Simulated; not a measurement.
VH$_{2}$

The calculation's input:

```
crystal:
  lattice:
    - [0.0, 2.0837753073, 2.0837753073]
    - [2.0837753073, 0.0, 2.0837753073]
    - [2.0837753073, 2.0837753073, 0.0]
  atoms:
    - { symbol: V, position: [0.0, 0.0, 0.0] }
    - { symbol: H, position: [0.25, 0.25, 0.25] }
    - { symbol: H, position: [0.75, 0.75, 0.75] }
basis:
  ecutwfc: 420
kpoints:
  mp_grid: { grid: [18, 18, 18] }
hamiltonian:
  xc: pbesol
scf:
  occupations: { method: gaussian, width: 0.1 }
output:
  forces: true
  stress: true
  eigenvalues: true
  write_density: true
  write_potential: true
  elf: true
  volumetric_format: npy
relax:
  adjacent_minimum: "off"
  f_tol: 0.005
  max_steps: 80
  cell: { stress_tol: 0.05 }
```

Command:

```sh
dft run input.yaml --threads 1 --pin off --max-ram 3072MiB --backend cpu --events-out ev --progress --plain --runs-dir out
```

Below, planes, directions and counts refer to the conventional cell (a = 4.16 Å, b = 4.16 Å, c = 4.16 Å, α = 90.00°, β = 90.00°, γ = 90.00°).

Space group Fm-3m; computed without spin polarisation.

Theory: DFT PBEsol, scalar-relativistic, plane waves, PAW.

In a PAW calculation such maps are meaningful between the atoms, not at the nuclei.

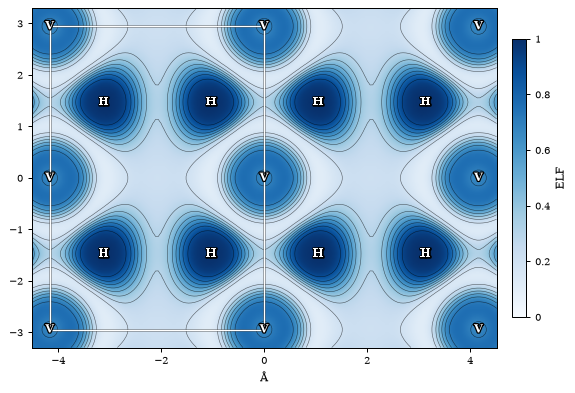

Figure 1. ELF on the (011) plane of the conventional cell.

Read the bonding off the picture.

Answer.
- The section cuts through V and H sites.
- V–H (1.80 Å): the ELF climbs to about 1 towards the hydrogen.
- The features right at V lie inside the PAW spheres, where the map follows smoothed inner orbitals and isn't to be read closely.

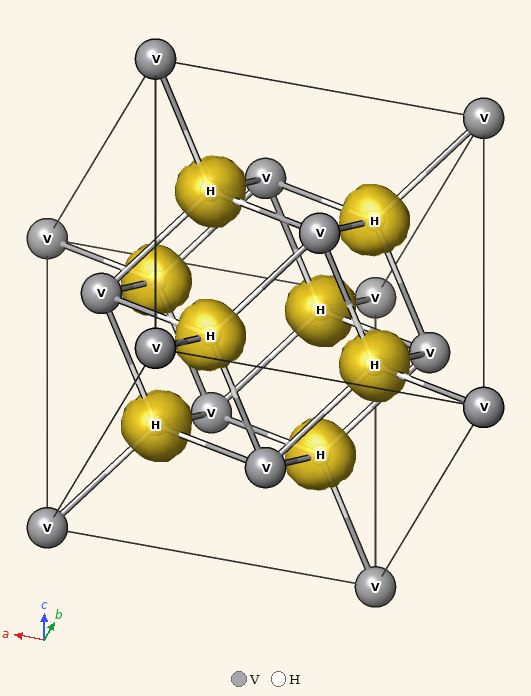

Figure 2. Isosurface of the ELF at 0.9 (yellow), seen at an oblique angle. Only the valence region is drawn (cores and ρ < 0.01 e/Å³ removed). Sticks mark near contacts.

What do the ELF domains correspond to?

Answer. The surface consists of eight regions around hydrogen nuclei, counted in one cell of 12 atoms. Regions shared between cells count once.

Does the calculation make it a metal, or give it a gap?

Answer. It has no gap at the Fermi level in this calculation.

Run time: a run of the PBEsol cell relaxation behind this (3 atoms in its input) needed 5.1 s of wall time on one thread of Intel Xeon 6975P-C (Granite Rapids), with a peak memory of 0.38 GiB. The host was shared, so the time is rough. The program was a development build.
